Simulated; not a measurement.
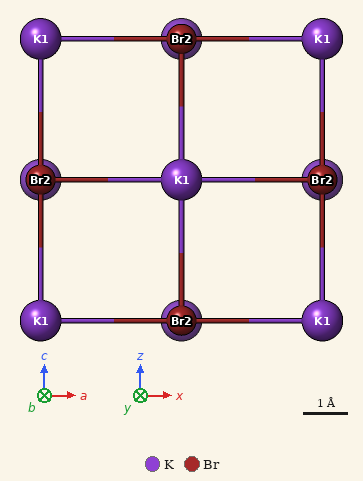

Energy scan for crystalline KBr (Fm-3m), in which the cell is strained equally along x and y and separately along z, with the atoms kept at their fractional coordinates. x, y and z are the Cartesian axes of the input. The picture shows the reference cell. Style: ball-and-stick. Shown: the conventional cell (4 times the calculation's cell), along the b axis. Lengths and directions refer to the drawn axes.

Theory: DFT PBEsol, scalar-relativistic, plane waves, PAW. Settings: plane-wave cutoff 420 eV; k-point mesh 6 × 6 × 6; occupations gaussian; smearing width 0.05 eV; no spin polarisation. Energies (free energies at the smearing named) are counted from the relaxed crystal.

```
K Br
1.0
     0.00000    3.27488    3.27488
     3.27488    0.00000    3.27488
     3.27488    3.27488    0.00000
K Br
1 1
Direct
  0.00000 0.00000 0.00000
  0.50000 0.50000 0.50000
```

Give the energy at each point on a grid with rows −0.080, −0.040, 0.000, 0.040, 0.080 and columns −0.080, −0.040, 0.000, 0.040, 0.080 (strain along x and y; strain along z).

Answer. Rows: strain along x and y; columns: strain along z; values in meV/atom.

```tsv
	−0.080	−0.040	0.000	0.040	0.080
−0.080	136.1	98.8	84.4	83.6	90.2
−0.040	62.9	28.7	17.5	19.6	28.9
0.000	38.6	7.9	0.0	5.3	17.5
0.040	43.7	16.5	12.1	20.7	36.1
0.080	65.5	41.9	41.1	53.1	71.8
```

In pairs of (strain along x and y; strain along z): the lowest computed point lies at (0.000, 0.000) (0.0 meV/atom), the highest at (−0.080, −0.080) (136.1 meV/atom). The valley is tilted: raising the in-plane strain is made harder by raising the strain along z. Over the ranges scanned the energy rises more along the first axis, the in-plane strain. The pressure runs from −2.0 GPa at (0.080, 0.080) to 7.2 GPa at (−0.080, −0.080).

As a map, interpolated between the computed points (dots):

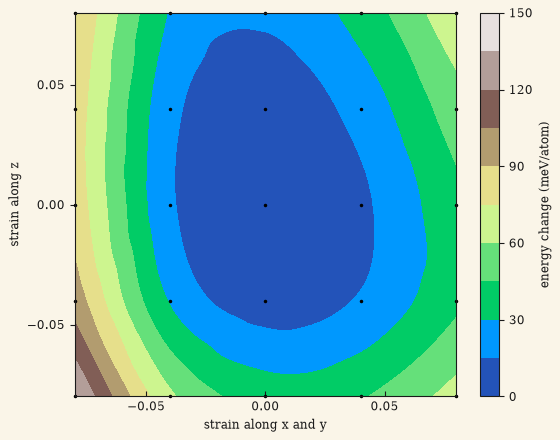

Timing: 25 of the runs behind this (PBEsol single point; inputs of 2 atoms) took 0.96 to 2.5 s of wall time each (median 1.7 s), on one thread (processor not recorded). The program was a development build.
